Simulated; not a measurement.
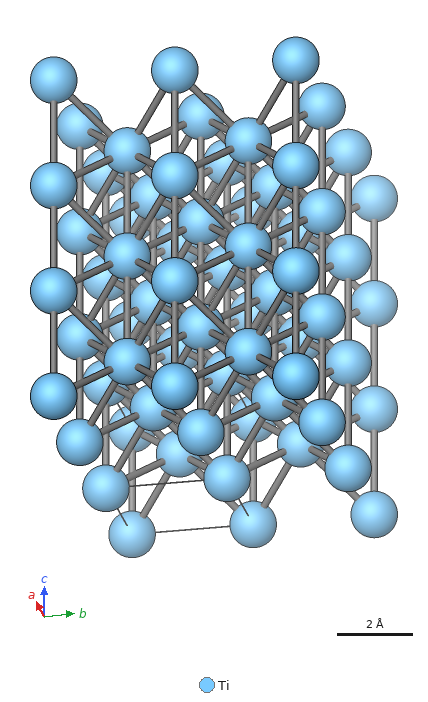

Fig. 1: The structure (ball-and-stick view of the cell 2 times as large as that of the calculation, set on its symmetry axes, repeated 3 × 2 × 3, seen at an oblique angle). An atom can appear more than once, as a periodic image.

# Single-point calculation, with input and output: Ti

The run: single-point calculation of Ti (I4/mmm, 1 atom in the cell). Method and program: DFT r2SCAN, scalar-relativistic, plane waves, PAW, no spin polarisation.

The structure derives from an entry of the Crystallography Open Database. It belongs to a series of runs on one base structure; here: ratio of the length along z to the lengths across it x 0.65, volume and fractional coordinates fixed.

## Output
```
Engine: dft, aarch64-unknown-linux-gnu
Pseudopotentials: kind: paw
Pseudopotential: Ti, paw, valence charge 12, recommended cutoff 500 eV (meta_gga), Ti.paw
Functional definition: r2SCAN
  parameter k0 = 0.174
  parameter k1 = 0.065
  parameter a1 = 4.9479
  exchange = r2scan_x(k0 = k0, k1 = k1, a1 = a1)
  correlation = r2scan_c
Crystal: 1 atoms, lattice volume = 16.731 Å³
Basis set: ecut = 500 eV, 417 PW (Γ), exchange–correlation on 96×96×100 points (64 copies of the dense FFT grid, shifted against one another)
Bands: 10, of which v1, the nominal top of the filled ones, is band 6 counted from 1 (5 counted from 0)
Symmetry: 16 space group operations
Space group: I4/mmm (ITA 139), of the structure as read, at distance tolerance 2.6e-5 Å
k-points: 834 of 10648
Non-local potential: Ti, projectors of the file, l = 0: 3, l = 1: 2, l = 2: 3, l = 3: 1
PAW form: soft (Blöchl's): semilocal exchange-correlation on the pseudo side does not see the compensation charge
PAW frozen core: Ti, regenerated for the run's functional (the file was generated under x = pbe(κ = 0.804, μ = 0.2195149727645171), c = pbe(β = 0.06672455060314922))
PAW one-centre angular grid: Ti, 590 points (default); XC on 160 Gauss nodes
Initial density: superposition of atomic densities (neutral atoms: chi_scale 0, normalization atom), corrected by the library's trained network
Initial wavefunctions: pseudopotential atomic-orbital guess
Functional: x = r2scan, c = r2scan; τ floored in thin density (d = 2e-4 eV/Å³)
SCF iter   1: F=—  HF=-2504.224221 eV  |F-HF|=—  |Δ(HF+E_count)|=         —  Δρ=1.41e-2  dr2=2.75e-2  dr2_τ=7.99e-3  ethr=1.77e-3  ⟨swp⟩=4.6  Hψ=45141  notcnv=0
preconditioner: auto → none  [metal: Δε(μ)=0.001 eV  Ē_g=4.666 eV  σ=0.150 eV  W_gap=0.00  n_scr=0 (ndim 8)  ℏωp=18.2 eV  f_vac=0.000  D(μ)=1.99/eV (n_scr^D=18)]
SCF iter   2: F=—  HF=-2504.250040 eV  |F-HF|=—  |Δ(HF+E_count)|=   2.58e-2  Δρ=4.55e-3  dr2=2.05e-3  dr2_τ=6.16e-4  ethr=2.29e-4  ⟨swp⟩=2.7  Hψ=22325  notcnv=0  defer=15
SCF iter   3: F=—  HF=-2504.249935 eV  |F-HF|=—  |Δ(HF+E_count)|=   1.06e-4  Δρ=2.11e-3  dr2=2.48e-4  dr2_τ=6.19e-5  ethr=1.71e-5  ⟨swp⟩=2.8  Hψ=13398  notcnv=0  defer=15
SCF iter   4: F=—  HF=-2504.250381 eV  |F-HF|=—  |Δ(HF+E_count)|=   4.46e-4  Δρ=2.20e-4  dr2=4.34e-6  dr2_τ=6.60e-7  ethr=2.07e-6  ⟨swp⟩=2.0  Hψ=12584  notcnv=0  defer=15
SCF iter   5: F=—  HF=-2504.250390 eV  |F-HF|=—  |Δ(HF+E_count)|=   9.00e-6  Δρ=4.39e-5  dr2=1.55e-7  dr2_τ=7.81e-9  ethr=3.62e-8  ⟨swp⟩=2.9  Hψ=13704  notcnv=0  defer=15
SCF iter   6: F=-2504.250390 eV  HF=-2504.250390 eV  |F-HF|=4.11e-9  |Δ(HF+E_count)|=   3.38e-7  Δρ=6.00e-6  dr2=2.30e-9  dr2_τ=2.05e-10  ethr=8.33e-10  ⟨swp⟩=8.1  Hψ=50686  notcnv=0
SCF 1 converged in 6 iterations: F = -2504.250390 eV  dr2 = 2.30e-9
  greatest PAW one-centre occupation: 1.000 electrons in one spin orbital (limit 2), on the Ti atom at site 0 (counted from 0), in its partial waves of l = 1
```

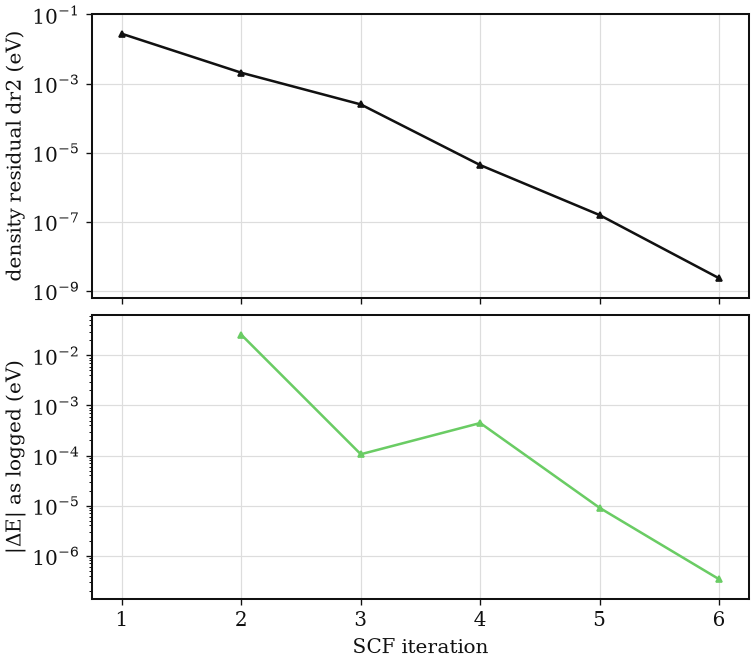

Fig. 2: Convergence of the self-consistent field: density residual dr2 and size of the energy change against the SCF iteration. The residual falls at every step.

```
SCF converged after 6 iterations
Free energy (F): -2504.250390 eV
Harris-Foulkes:  -2504.250390 eV  (|F-HF|=4.11e-9)
Internal energy: -2504.227792 eV  (E = F + TS)
E sigma→0 (E₀):  -2504.239091 eV
Entropy (-TS):   -0.022598 eV (-22.598 meV/atom)
Fermi energy:    13.744400 eV
--- Per-component energies (eV) ---
  E_band       = -162.540713
  E_kinetic    = 273.589302
  E_local      = -789.690642  (includes V_loc(G=0)·N_el)
  E_nonlocal   = 7.658891
  E_hartree    = 325.211533
  E_xc         = -93.067901
  E_vxc        = -133.086383  (∫ρ·V_xc dr)
  E_paw        = -1057.023137  (= ΣΔE_a)
  E_vpaw       = -180.610844  (= ΣTr[D̂ρ^β])
  E_aug_tail   = 0.000102  (compensation charges beyond the density's cutoff)
  E_vtau       = 9.176932  (kinetic-family band-sum trace: ∫τ·v_τ [+ j·A + Jᵃ·Aᵃ] dr)
  E_ewald      = -1170.652484
  E_core_change = -0.253457  (= ΣΔE_core)
  E_smearing   = -0.022598  (= −TS)
  E_closure    = -0.000000  (closes the sum)
  Σ components = -2504.250390   (vs F -2504.250390, Δ=0.00e0)
--- Forces (eV/Å), atoms counted from 1 ---
  atom   1  Ti     0.00000000    -0.00000000     0.00000000
  max |Σ_I F_I| component: 8.63e-32 eV/Å
--- Stress (GPa, compression-positive) ---
        4.152318       0.000000      -0.000000
        0.000000       4.152318       0.000000
       -0.000000      -0.000000       1.851957
  P = ⅓ Tr σ = 3.3855 GPa (33.855 kbar)
--- Band table (eV; the first three rows and the last of 834) ---
  k-point 0: bands = ["-45.1291", "-19.8769", "-19.8769", "-19.8739", "7.2873", "14.4420", "15.1803", "15.1803", "16.2783", "17.1335"]
  k-point 1: bands = ["-45.1257", "-19.8921", "-19.8821", "-19.8762", "7.3668", "14.4547", "15.1628", "15.1814", "16.2810", "17.0964"]
  k-point 2: bands = ["-45.1161", "-19.9406", "-19.8972", "-19.8785", "7.6015", "14.4562", "15.0973", "15.2251", "16.2971", "17.0042"]
  k-point 833: bands = ["-44.8659", "-20.4400", "-20.4400", "-20.3113", "11.2251", "11.4332", "17.9991", "17.9991", "18.1088", "21.9752"]
```

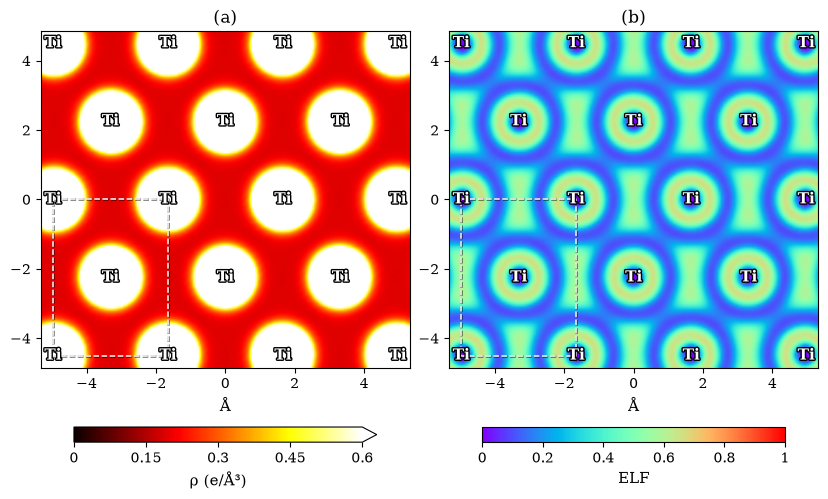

Fig. 3: (a) valence pseudo-density; (b) ELF on the (101̄) plane of the conventional cell. Ti–Ti (2.80 Å): the density is about 0.19 e/Å³ at the midpoint; the ELF is about 0.15 at the midpoint; no shared electron pair. Away from the nuclei the density in this plane falls to 0.19 e/Å³ at its lowest. The strong features right at Ti lie inside the PAW spheres (semicore, d or f shells) and say nothing about bonding. In a PAW calculation such maps are meaningful between the atoms, not at the nuclei.

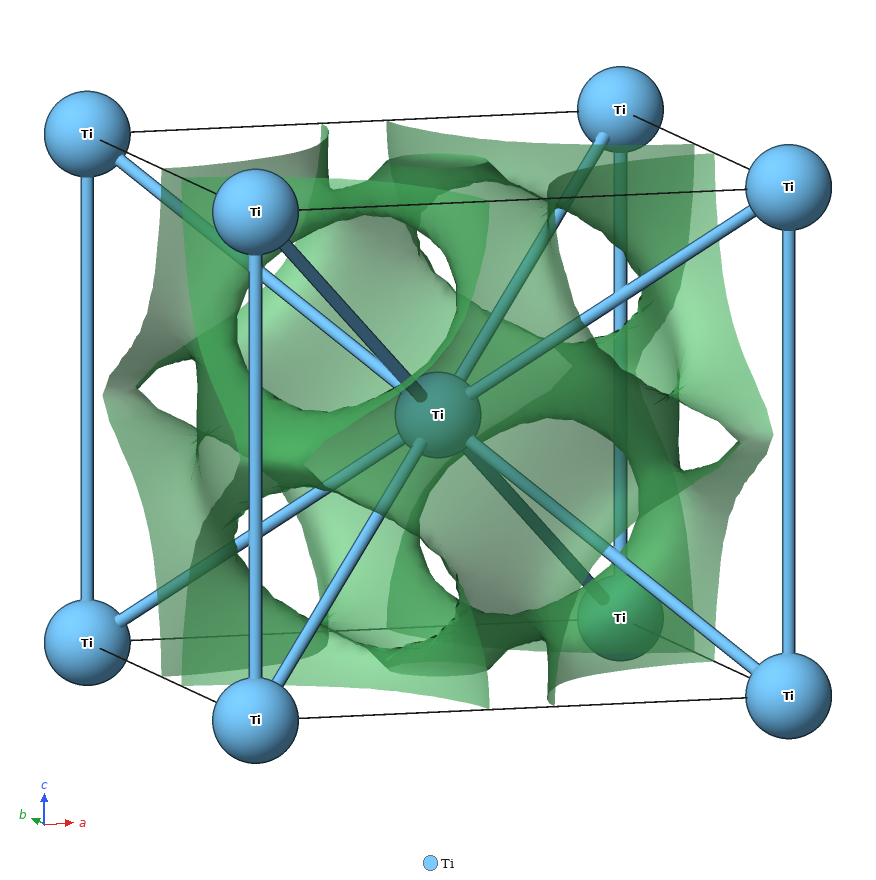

Fig. 4: Isosurface of the electron localisation function at 0.45 (green), seen slightly off an axis. Only the valence region is drawn (cores and ρ < 0.01 e/Å³ removed). Sticks mark near contacts. The outline is the cell set on symmetry axes. The ELF exceeds this value in one network that runs through the whole crystal, counted in one cell of 2 atoms. Profiles from the grid: Ti–Ti (2.80 Å): the ELF is about 0.15 at the midpoint (no shared electron pair).

The run was set up as follows.

## Input file
```yaml
crystal:
  lattice:
    - [0.0, 2.3434638167, 1.5232514809]
    - [2.3434638167, 0.0, 1.5232514809]
    - [2.3434638167, 2.3434638167, 0.0]
  atoms:
    - { symbol: Ti, position: [0.0, 0.0, 0.0] }
basis:
  ecutwfc: 500
kpoints:
  mp_grid: { grid: [22, 22, 22] }
hamiltonian:
  xc: r2scan
scf:
  occupations: { method: gaussian, width: 0.15 }
output:
  forces: true
  stress: true
  eigenvalues: true
  write_density: true
  write_potential: true
  elf: true
  volumetric_format: npy
```

Command:
```bash
dft run input.yaml --threads 1 --pin off --max-ram 2560MiB --backend cpu --events-out ev --progress --plain --runs-dir out
```

## Key numbers

- outcome: converged
- space group (tolerance 0.01 Å): I4/mmm (139)
- electrons treated: 12
- free energy: −2504.2504 eV
- Fermi energy: 13.744 eV
- gap on the k-point mesh: none (metallic)
- pressure: 3.39 GPa
- largest force (length of the vector): under 0.001 eV/Å
- hardware: 1 thread of Arm Neoverse V1, 24 GiB of memory available, shared host
- wall time: 25 s
- peak memory: 0.5 GiB
